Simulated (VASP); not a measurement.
```
CELL_PARAMETERS angstrom
6.41000 0.00000 0.00000
0.00000 4.53255 0.00000
0.00000 0.00000 18.26628
ATOMIC_POSITIONS crystal
Cd 0.53539 0.50000 0.48070
Cd 0.03539 0.00000 0.51930
Te 0.71461 0.00000 0.42020
Te 0.21461 0.50000 0.57980
```

Computed with VASP, Kohn-Sham DFT of a periodic cell, PBEsol, VASP PAW PBE potentials, recommended.

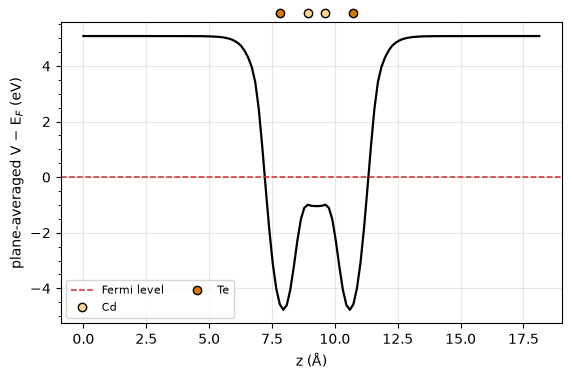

CdTe (slab). Plane average of the electrostatic potential energy of an electron across the slab. Circles mark the heights of the atoms.

### How far above the Fermi level of the calculation is the vacuum level?

5.1 eV. The slab has a gap, so where the Fermi level lies in it, or at its edge, is a convention, and this isn't a work function in the metallic sense.

### What are the slab's thickness and the vacuum gap?

The outermost nuclei are 2.9 Å apart, in 4 atomic planes; the rest of the cell's height, 15.4 Å, is vacuum.

The VASP run behind this took 54 s of wall time on 8 MPI ranks of Intel Xeon Platinum 8488C (Sapphire Rapids). The command was `mpirun -np 8 vasp_std > vasp.out`. The host was shared with other jobs.
